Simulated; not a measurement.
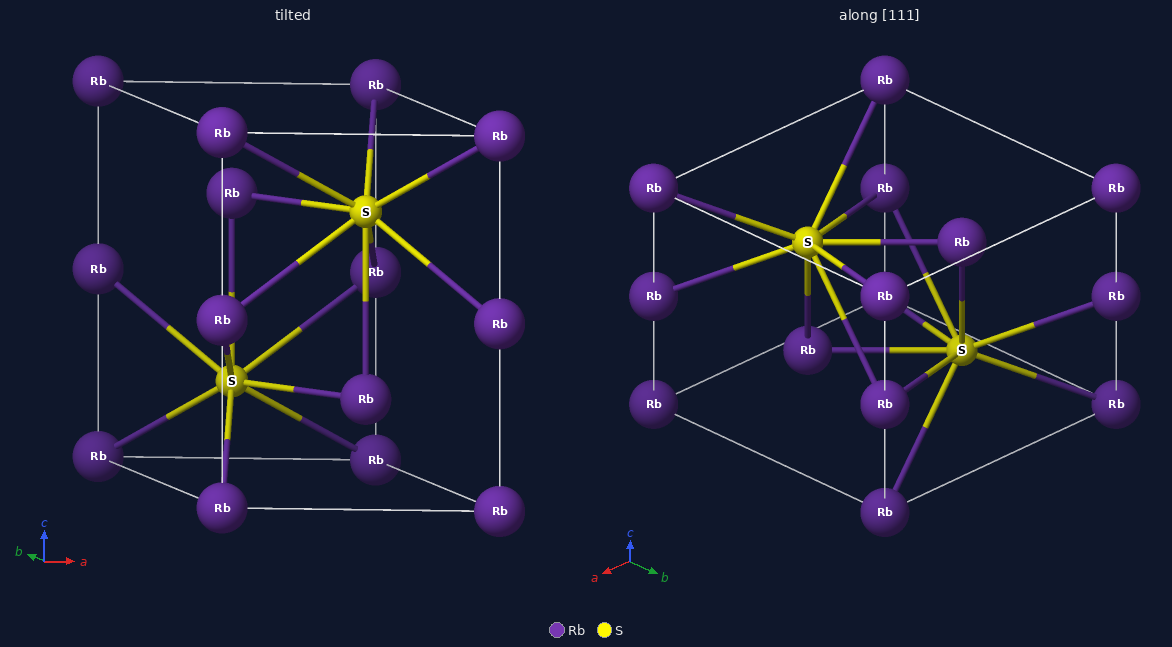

Drawn in the ball-and-stick manner and seen slightly off an axis and along [111]. Lines trace the edges of the conventional unit cell.

Characterise what is shown.

- Composition: Rb2S.
- The lattice is primitive hexagonal and the space group P6_3/mmc (No. 194).
- Type of structure: Ni₂In type.
- Atoms per cell: 6 (4 Rb, 2 S).
- S bonds to eleven Rb.
- The bonds build a three-dimensional framework.

It goes back to a structure listed in the Materials Project. What is shown is the relaxed result from the program, DFT PBE, scalar-relativistic, plane waves, PAW.

Timing: a run of the PBE cell relaxation behind this (6 atoms in its input) took 3.1 s of wall time on 4 threads of AMD EPYC 9R45 (Zen 5). The host was shared, so the time is rough. The program was a development build.
